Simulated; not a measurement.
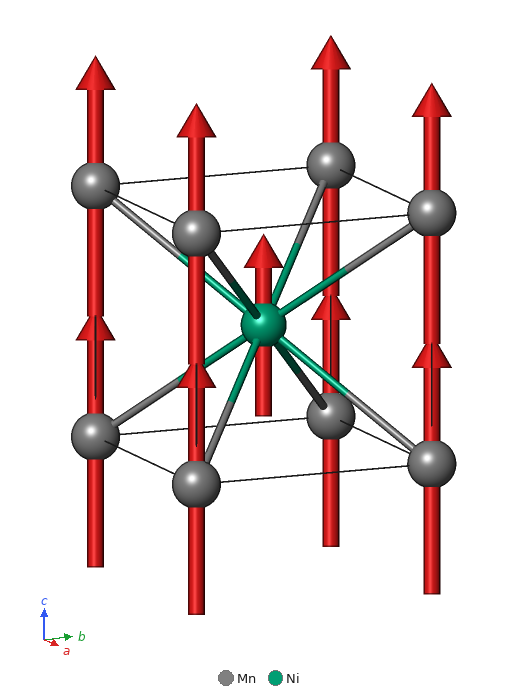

We look at a ball-and-stick model of the crystal slightly off an axis. The parallelepiped is the simulation cell. Arrows are the site magnetic moments above 0.25 μB; longer means larger, and red and blue are up and down (without spin-orbit coupling the axis itself is arbitrary).

This is the state reached for MnNi. Electronic-structure method: DFT PBEsol, scalar-relativistic, plane waves, PAW. Parameters: cutoff 420 eV, k-point mesh 14×14×14, Gaussian smearing of 0.1 eV, collinear spins.

Question: Classify the order and state the moments.

Answer: Ferromagnetic (within this cell). Site moments: 1 Mn +3.3 μB and 1 Ni +0.8 μB. The net spin moment of the whole cell is 4.3 μB.

It goes back to a structure listed in the Materials Project, with elements exchanged, so it need not be a known form of the compound. The structure drawn was relaxed with DFT PBEsol, scalar-relativistic, plane waves, PAW.

Time and hardware: the PBEsol cell relaxation behind this (2 atoms in its input) took 58 s (wall time) on one thread (processor not recorded). Launch command: `dft run input.yaml --threads 1 --pin off --max-ram 1331MiB --backend cpu --events-out ev --progress --plain --runs-dir out`. The program was a development build.
